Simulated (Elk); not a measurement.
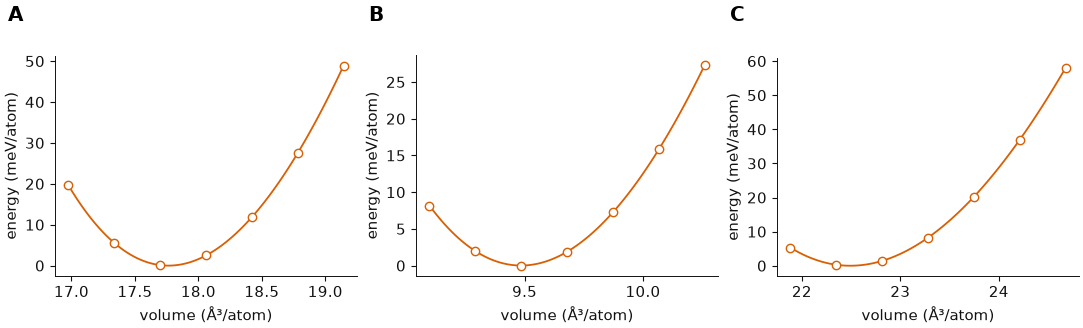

Each panel shows the energy against volume for one of these solids: HfPd, Pm-3m (No. 221); MgB₂, P6/mmm (No. 191); Zr, P6_3/mmc (No. 194).

Method: all-electron LAPW DFT, no spin polarisation; energies at scaled volumes of the given cell, shape and fractions fixed, counted from the fit's minimum, third-order Birch-Murnaghan fit (Elk 11.2.3 (patched build)). Level: PBEsol.

### Match the panels to the solids.

A is HfPd (energy from 0.10 meV/atom to 48.82 meV/atom, V0 17.76 Å³/atom, B0 166 GPa); B is MgB₂ (energy from 0.00 meV/atom to 27.27 meV/atom, V0 9.485 Å³/atom, B0 156 GPa); C is Zr (energy from 0.27 meV/atom to 57.99 meV/atom, V0 22.49 Å³/atom, B0 99.8 GPa).

For MgB₂, limits of the calculation: the atomic fractions, and in a volume scan the shape, are frozen while scaling, which makes layered, chain and framework solids too stiff.

For Zr, limits of the calculation: the atomic fractions, and in a volume scan the shape, are frozen while scaling, which makes layered, chain and framework solids too stiff.

Time and hardware: 3 timed runs behind this (PBEsol equation of state; inputs of 2 to 3 atoms) took 2.7 to 26 min of wall time each, on 4 threads of Arm Neoverse V1 or Intel Xeon at 2.5 GHz (Skylake/Cascade Lake). Launch command: `OMP_NUM_THREADS=4 elk`. The hosts were shared, so the times are rough.
